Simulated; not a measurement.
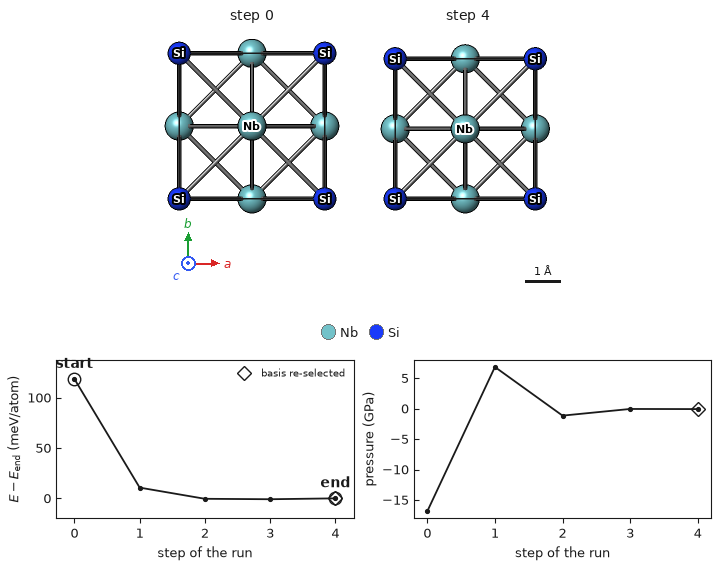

First and last geometry of a relaxation of a crystal of Nb3Si (set up in Pm-3m) (coarse preliminary run), with the history of the run. A ball-and-stick model of the cell of the calculation, seen along the c axis.

All numbers below come from DFT r2SCAN, scalar-relativistic, plane waves, PAW. Settings: plane-wave cutoff 500 eV; k-point mesh 6 × 6 × 6; occupations gaussian; smearing width 0.1 eV; no spin polarisation; cell and atoms relaxed; force threshold 0.05 eV/Å; at most 80 steps.

### What do the curves and the structures tell?

It converged. The atoms keep their places relative to the cell (all moves are under 0.005 Å). The volume changes by −10.9 %, with a = b = c 4.220 → 4.061 Å (−3.8 %). Among the contacts that change: Nb–Nb 2.984 → 2.872 Å, Nb–Si 2.984 → 2.872 Å. The space group stays Pm-3m (No. 221). The energy falls by 119 meV per atom in 3 accepted moves (4 points after the start). All forces vanish by symmetry, so only the cell relaxes. Pressure: −16.85 GPa at the start and −0.08 GPa at the end. The SCF was repeated once at an unchanged geometry on a basis and grid sized afresh for the cell, which shifted the energy by 0.9 meV per atom at most.

Run time: the r2SCAN cell relaxation behind this (4 atoms in its input) took 27 s of wall time on one thread of Arm Neoverse V1. The command was `dft run input.yaml --threads 1 --pin off --max-ram 2560MiB --backend cpu --events-out ev --progress --plain --runs-dir out`. The host was shared, and the program was a development build.
